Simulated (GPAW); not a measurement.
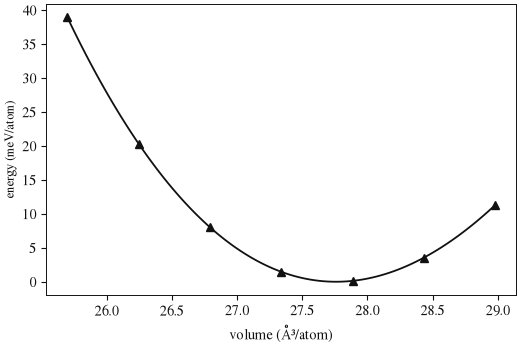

The plot gives the computed energy against volume for LaP, space group Fm-3m (No. 225).

The given structure:
```
CELL_PARAMETERS angstrom
0.00000 3.01250 3.01250
3.01250 0.00000 3.01250
3.01250 3.01250 0.00000
ATOMIC_POSITIONS crystal
La 0.00000 0.00000 0.00000
P 0.50000 0.50000 0.50000
```

Calculation (GPAW 26.7.0): PAW DFT in plane waves, on a grid or in atomic orbitals, no spin polarisation; energies at scaled volumes of the given cell, shape and fractions fixed, counted from the fit's minimum, third-order Birch-Murnaghan fit. Level: PBE.

```
         setting                                 value
          k mesh                                 8×8×8
     occupations                           Fermi–Dirac
  smearing width                               0.05 eV
      potentials  GPAW PAW data sets (gpaw data 1.2.1)
     wave cutoff                                800 eV
program settings                              basis pw
```

This calculation gives: equilibrium volume 27.76 Å³/atom and bulk modulus 72.2 GPa.

Now P is replaced by S on all its sites, which gives LaS in the same structure. What happens?

The equilibrium volume falls from 27.76 to 25.50 Å³/atom (−8.1 %) and the bulk modulus rises from 72.2 to 80.2 GPa (+11 %).

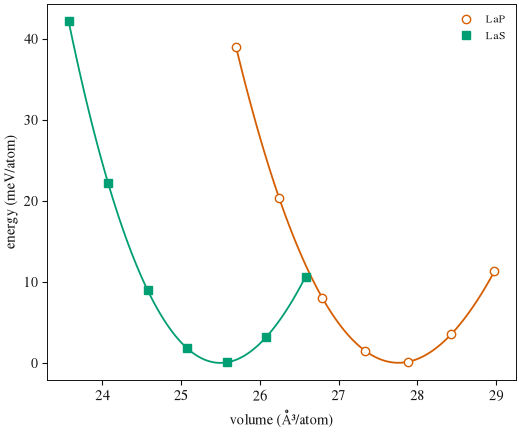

The two results together.

For both, limits of the calculation: compensation charges of f shells cut short.

V0 and the bulk modulus come from third-order Birch–Murnaghan fits.

Run times: of two timed runs behind this (PBE equation of state; inputs of 2 atoms), the shorter took 1.9 min of wall time and the longer 3.2 min, on one thread of Arm Neoverse V2 or Intel Xeon 6975P-C (Granite Rapids). The hosts were shared with other jobs.
